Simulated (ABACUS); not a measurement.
## Run report: TiO$_{2}$, single-point calculation (part 2 of 2)

The same run, continued: TiO$_{2}$ (6 atoms in the cell); Kohn-Sham DFT of a periodic cell, PBE, PseudoDojo NC SR 0.4.1 PBE standard, no spin polarisation (ABACUS 3.10.1); cutoff 1360.57 eV, 4×4×6 k-mesh, fermi-dirac of 0.05 eV. The structure derives from a Materials Project entry. It belongs to a series of runs on one base structure; here: strain_along_c = 0.

Geometry of the input (Å; fractional positions):
```
4.5998  0.0000  0.0000
0.0000  4.5998  0.0000
0.0000  0.0000  2.9592
Ti 0.0000  0.0000  0.5000
Ti 0.5000  0.5000  0.0000
O  0.3043  0.3043  0.5000
O  0.1957  0.8043  0.0000
O  0.8043  0.1957  0.0000
O  0.6957  0.6957  0.5000
```

Log, continued
```
----------------------------------------------------------
     Energy           Rydberg                 eV
----------------------------------------------------------
 E_KohnSham     -370.3464647739      -5038.8221550811
 E_Harris       -374.6450290461      -5097.3071224025
 E_Fermi        0.7676884466         10.4449371625
----------------------------------------------------------

 LCAO ALGORITHM --------------- ION=   1  ELEC=   5--------------------------------

 Density error is 0.0124140974477
----------------------------------------------------------
     Energy           Rydberg                 eV
----------------------------------------------------------
 E_KohnSham     -370.3747763565      -5039.2073539243
 E_Harris       -371.3591629473      -5052.6006205932
 E_Fermi        0.7425730363         10.1032244751
----------------------------------------------------------

 LCAO ALGORITHM --------------- ION=   1  ELEC=   6--------------------------------

 Density error is 0.00324905381061
----------------------------------------------------------
     Energy           Rydberg                 eV
----------------------------------------------------------
 E_KohnSham     -370.3784445654      -5039.2572624671
 E_Harris       -370.0565683842      -5034.8779123521
 E_Fermi        0.7320987764         9.9607148580
----------------------------------------------------------

 LCAO ALGORITHM --------------- ION=   1  ELEC=   7--------------------------------

 Density error is 0.00122061934315
----------------------------------------------------------
     Energy           Rydberg                 eV
----------------------------------------------------------
 E_KohnSham     -370.3784625851      -5039.2575076373
 E_Harris       -370.2849667079      -5037.9854309674
 E_Fermi        0.7342911555         9.9905437051
----------------------------------------------------------

 LCAO ALGORITHM --------------- ION=   1  ELEC=   8--------------------------------

 Density error is 7.61940160125e-05
----------------------------------------------------------
     Energy           Rydberg                 eV
----------------------------------------------------------
 E_KohnSham     -370.3784909926      -5039.2578941412
 E_Harris       -370.3692306531      -5039.1319007585
 E_Fermi        0.7346855785         9.9959101055
----------------------------------------------------------

 LCAO ALGORITHM --------------- ION=   1  ELEC=   9--------------------------------

 Density error is 0.000137325120103
----------------------------------------------------------
     Energy           Rydberg                 eV
----------------------------------------------------------
 E_KohnSham     -370.3784903911      -5039.2578859577
 E_Harris       -370.3682635183      -5039.1187422138
 E_Fermi        0.7349383415         9.9993491233
----------------------------------------------------------

 LCAO ALGORITHM --------------- ION=   1  ELEC=  10--------------------------------

 Density error is 3.2169046439e-05
----------------------------------------------------------
     Energy           Rydberg                 eV
----------------------------------------------------------
 E_KohnSham     -370.3784905694      -5039.2578883834
 E_Harris       -370.3760234457      -5039.2243214431
 E_Fermi        0.7348017366         9.9974905179
----------------------------------------------------------

 LCAO ALGORITHM --------------- ION=   1  ELEC=  11--------------------------------

 Density error is 3.65419553546e-06
----------------------------------------------------------
     Energy           Rydberg                 eV
----------------------------------------------------------
 E_KohnSham     -370.3784905956      -5039.2578887396
 E_Harris       -370.3787527623      -5039.2614557008
 E_Fermi        0.7348502926         9.9981511566
----------------------------------------------------------

 LCAO ALGORITHM --------------- ION=   1  ELEC=  12--------------------------------

 Density error is 2.85816247091e-07
----------------------------------------------------------
     Energy           Rydberg                 eV
----------------------------------------------------------
 E_KohnSham     -370.3784905959      -5039.2578887441
 E_Harris       -370.3784702062      -5039.2576113271
 E_Fermi        0.7348452738         9.9980828722
----------------------------------------------------------

 LCAO ALGORITHM --------------- ION=   1  ELEC=  13--------------------------------

 Density error is 4.27934524395e-08
----------------------------------------------------------
     Energy           Rydberg                 eV
----------------------------------------------------------
 E_KohnSham     -370.3784905959      -5039.2578887441
 E_KS(sigma->0) -370.3784905959      -5039.2578887433
 E_Harris       -370.3784875574      -5039.2578474025
 E_band         -29.0221703131       -394.8668845841
 E_one_elec     -123.2567115173      -1676.9935933770
 E_Hartree      85.2670687124        1160.1179862460
 E_xc           -68.3012205622       -929.2857800005
 E_Ewald        -264.0876272288      -3593.0965016110
 E_entropy(-TS) -0.0000000001        -0.0000000015
 E_descf        0.0000000000         0.0000000000
 E_exx          0.0000000000         0.0000000000
 E_Fermi        0.7348455821         9.9980870662
----------------------------------------------------------

 charge density convergence is achieved
 final etot is -5039.2578887 eV
 EFERMI = 9.9980870662 eV
The vacuum level is 8.627972734 eV

 STATE ENERGY(eV) AND OCCUPATIONS    NSPIN == 1
 1/24 kpoint (Cartesian) = 0.0000 0.0000 0.0000 (1781 pws)
       1       -47.8766      0.0208333
       2       -47.8603      0.0208333
       3       -24.1953      0.0208333
       4       -24.1953      0.0208333
       5       -24.0357      0.0208333
       6       -24.0357      0.0208333
       7       -24.0077      0.0208333
       8       -23.9762      0.0208333
       9       -9.06249      0.0208333
      10       -7.90538      0.0208333
      11       -7.17453      0.0208333
      12       -7.17453      0.0208333
      13        3.31923      0.0208333
      14        3.70703      0.0208333
      15        4.23231      0.0208333
      16        5.26277      0.0208333
      17        5.26277      0.0208333
      18        6.53578      0.0208333
      19        6.53578      0.0208333
      20        7.09191      0.0208333
      21        8.34861      0.0208333
      22        8.61516      0.0208333
      23        8.61516      0.0208333
      24        9.13823      0.0208333
      25        10.9355    1.50013e-10
      26        11.2158    5.51953e-13
      27        11.4756    3.05637e-15
      28        11.5624    5.38118e-16
      29        11.5624    5.38118e-16

 2/24 kpoint (Cartesian) = 0.25000 0.0000 0.0000 (1788 pws)
       1       -47.8742      0.0833333
       2       -47.8626      0.0833333
       3       -24.1761      0.0833333
       4       -24.1746      0.0833333
       5       -24.0583      0.0833333
       6       -24.0568      0.0833333
       7       -24.0031      0.0833333
       8       -23.9808      0.0833333
       9       -8.84883      0.0833333
      10       -7.93448      0.0833333
      11       -7.35806      0.0833333
      12       -7.25440      0.0833333
      13        3.68122      0.0833333
      14        3.94004      0.0833333
      15        4.64049      0.0833333
      16        5.28584      0.0833333
      17        5.29829      0.0833333
      18        6.19093      0.0833333
      19        6.38144      0.0833333
      20        7.13026      0.0833333
      21        7.64532      0.0833333
      22        7.99321      0.0833333
      23        8.27595      0.0833333
      24        8.90087      0.0833333
      25        11.2277    1.73965e-12
      26        11.5404    3.34270e-15
      27        11.7911    2.22121e-17
      28        11.8597    5.63187e-18
      29        11.8842    3.45089e-18

 3/24 kpoint (Cartesian) = 0.50000 0.0000 0.0000 (1776 pws)
       1       -47.8684      0.0416667
       2       -47.8684      0.0416667
       3       -24.1415      0.0416667
       4       -24.1415      0.0416667
       5       -24.0933      0.0416667
       6       -24.0933      0.0416667
       7       -23.9918      0.0416667
       8       -23.9918      0.0416667
       9       -8.32637      0.0416667
      10       -8.32637      0.0416667
      11       -7.40913      0.0416667
      12       -7.40913      0.0416667
      13        4.16202      0.0416667
      14        4.16202      0.0416667
      15        5.32055      0.0416667
      16        5.32055      0.0416667
      17        5.87191      0.0416667
      18        5.87191      0.0416667
      19        5.99696      0.0416667
      20        5.99696      0.0416667
      21        7.42179      0.0416667
      22        7.42179      0.0416667
      23        8.38394      0.0416667
      24        8.38394      0.0416667
      25        11.5950    5.61834e-16
      26        11.5950    5.61834e-16
      27        12.0883    2.91423e-20
      28        12.0883    2.91423e-20
      29        12.6527    3.64988e-25

 4/24 kpoint (Cartesian) = 0.25000 0.25000 0.0000 (1778 pws)
       1       -47.8725      0.0833333
       2       -47.8643      0.0833333
       3       -24.2013      0.0833333
       4       -24.1420      0.0833333
       5       -24.0929      0.0833333
       6       -24.0318      0.0833333
       7       -23.9998      0.0833333
       8       -23.9840      0.0833333
       9       -8.71022      0.0833333
      10       -8.02791      0.0833333
      11       -7.43858      0.0833333
      12       -7.24018      0.0833333
      13        3.51194      0.0833333
      14        4.22414      0.0833333
      15        4.95198      0.0833333
      16        5.22723      0.0833333
      17        5.32051      0.0833333
      18        5.98186      0.0833333
      19        6.66723      0.0833333
      20        7.23770      0.0833333
      21        7.38411      0.0833333
      22        7.91806      0.0833333
      23        7.96178      0.0833333
      24        8.70407      0.0833333
      25        11.0053    1.48787e-10
      26        11.5750    1.67418e-15
      27        11.6338    5.16982e-16
      28        12.0937    5.23208e-20
      29        12.2288    3.50497e-21

 5/24 kpoint (Cartesian) = 0.50000 0.25000 0.0000 (1772 pws)
       1       -47.8684      0.0833333
       2       -47.8684      0.0833333
       3       -24.1832      0.0833333
       4       -24.1832      0.0833333
       5       -24.0519      0.0833333
       6       -24.0519      0.0833333
       7       -23.9919      0.0833333
       8       -23.9919      0.0833333
       9       -8.36490      0.0833333
      10       -8.36490      0.0833333
      11       -7.35475      0.0833333
      12       -7.35475      0.0833333
      13        3.80440      0.0833333
      14        3.80440      0.0833333
      15        5.25305      0.0833333
      16        5.25305      0.0833333
      17        5.84284      0.0833333
      18        5.84284      0.0833333
      19        6.84192      0.0833333
      20        6.84192      0.0833333
      21        7.58593      0.0833333
      22        7.58593      0.0833333
      23        8.02049      0.0833333
      24        8.02049      0.0833333
      25        11.3284    2.32092e-13
      26        11.3284    2.32092e-13
      27        11.8341    9.41023e-18
      28        11.8341    9.41023e-18
      29        12.8003    3.81386e-26

 6/24 kpoint (Cartesian) = 0.50000 0.50000 0.0000 (1789 pws)
       1       -47.8685      0.0208333
       2       -47.8685      0.0208333
       3       -24.2074      0.0208333
       4       -24.2074      0.0208333
       5       -24.0280      0.0208333
       6       -24.0280      0.0208333
       7       -23.9919      0.0208333
       8       -23.9919      0.0208333
       9       -8.40050      0.0208333
      10       -8.40050      0.0208333
      11       -7.30319      0.0208333
      12       -7.30319      0.0208333
      13        3.52052      0.0208333
      14        3.52052      0.0208333
      15        5.18976      0.0208333
      16        5.18976      0.0208333
      17        6.26199      0.0208333
      18        6.26199      0.0208333
      19        6.94003      0.0208333
      20        6.94003      0.0208333
      21        7.75508      0.0208333
      22        7.75508      0.0208333
      23        7.98183      0.0208333
      24        7.98183      0.0208333
      25        10.9688    7.71712e-11
      26        10.9688    7.71712e-11
      27        11.5872    3.27864e-16
      28        11.5872    3.27864e-16
      29        12.9227    8.23852e-28

[... levels at 18 further k points ...]

 correction force for each atom along direction 1 is 1.21199e-15
 correction force for each atom along direction 2 is 9.12089e-15
 correction force for each atom along direction 3 is -2.35992e-14
------------------------------------------------------------------------------------------
 TOTAL-FORCE (eV/Angstrom)
------------------------------------------------------------------------------------------
                       Ti1         0.0000000000         0.0000000000         0.0000000000
                       Ti2         0.0000000000         0.0000000000         0.0000000000
                        O1         0.0247443237         0.0247443237         0.0000000000
                        O2        -0.0247443237         0.0247443237         0.0000000000
                        O3         0.0247443237        -0.0247443237         0.0000000000
                        O4        -0.0247443237        -0.0247443237         0.0000000000
------------------------------------------------------------------------------------------

----------------------------------------------------------------
 TOTAL-STRESS (KBAR)
----------------------------------------------------------------
        48.8194487577        -0.0000000000         0.0000000000
        -0.0000000000        48.8194487577         0.0000000000
         0.0000000000         0.0000000000        45.2831890581
----------------------------------------------------------------
 TOTAL-PRESSURE: 47.640696 KBAR

 --------------------------------------------
 !FINAL_ETOT_IS -5039.2578887440895414 eV
 --------------------------------------------
```

Standard output
```
ABACUS v3.10.1

               Atomic-orbital Based Ab-initio Computation at UStc

%%%%%%%%%%%%%%%%%%%%%%%%%%%%%%%%%%%%%%%%%%%%%%%%%%%%%%%%%%%%%%%%%%%%%%%%%%%%%%%%%%%%%%%%%%%%%%%%%%%%%%%%%
 Warning: the number of valence electrons in pseudopotential > 4 for Ti: [Ar] 3d2 4s2
 Pseudopotentials with additional electrons can yield (more) accurate outcomes, but may be less efficient.
 If you're confident that your chosen pseudopotential is appropriate, you can safely ignore this warning.
%%%%%%%%%%%%%%%%%%%%%%%%%%%%%%%%%%%%%%%%%%%%%%%%%%%%%%%%%%%%%%%%%%%%%%%%%%%%%%%%%%%%%%%%%%%%%%%%%%%%%%%%%

 UNIFORM GRID DIM        : 60 * 60 * 36
 UNIFORM GRID DIM(BIG)   : 12 * 12 * 12
 ---------------------------------------------------------
 Self-consistent calculations for electrons
 ---------------------------------------------------------
 SPIN    KPOINTS         PROCESSORS  THREADS     NBASE
 1       24              4           4           104
 ---------------------------------------------------------
 Use Systematically Improvable Atomic bases
 ---------------------------------------------------------
 ELEMENT ORBITALS        NBASE       NATOM       XC
 Ti      3s2p2d1f-7au    26          2
 O       2s2p1d-6au      13          4
 ---------------------------------------------------------
 Initial plane wave basis and FFT box
 ---------------------------------------------------------
 -------------------------------------------
 SELF-CONSISTENT :
 -------------------------------------------
 START CHARGE      : atomic
 ITER       ETOT/eV          EDIFF/eV         DRHO
 GE1     -5.02022824e+03   0.00000000e+00   1.7015e-01
 GE2     -4.97498227e+03   4.52459660e+01   4.2470e-01
 GE3     -5.04023317e+03  -6.52508981e+01   8.1814e-02
 GE4     -5.03882216e+03   1.41101536e+00   5.3348e-02
 GE5     -5.03920735e+03  -3.85198843e-01   1.2414e-02
 GE6     -5.03925726e+03  -4.99085428e-02   3.2491e-03
 GE7     -5.03925751e+03  -2.45170190e-04   1.2206e-03
 GE8     -5.03925789e+03  -3.86503843e-04   7.6194e-05
 GE9     -5.03925789e+03   8.18340901e-06   1.3733e-04
 GE10    -5.03925789e+03  -2.42561461e-06   3.2169e-05
 GE11    -5.03925789e+03  -3.56281914e-07   3.6542e-06
 GE12    -5.03925789e+03  -4.44547096e-09   2.8582e-07
 GE13    -5.03925789e+03  -2.32018317e-12   4.2793e-08
----------------------------------------------------------------
 TOTAL-STRESS (KBAR)
----------------------------------------------------------------
        48.8194487577        -0.0000000000         0.0000000000
        -0.0000000000        48.8194487577         0.0000000000
         0.0000000000         0.0000000000        45.2831890581
----------------------------------------------------------------
 TOTAL-PRESSURE: 47.640696 KBAR
```

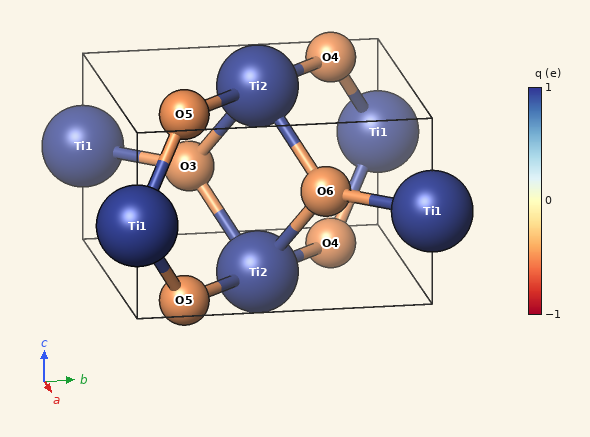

Figure 1. Mulliken charges, as the colour of each atom (ball-and-stick view of the cell of the calculation, seen slightly off an axis; atoms are numbered from 1 in the order of the input; Mulliken charges depend strongly on the basis). By element: Ti +0.95 and O −0.48 to −0.47 e.
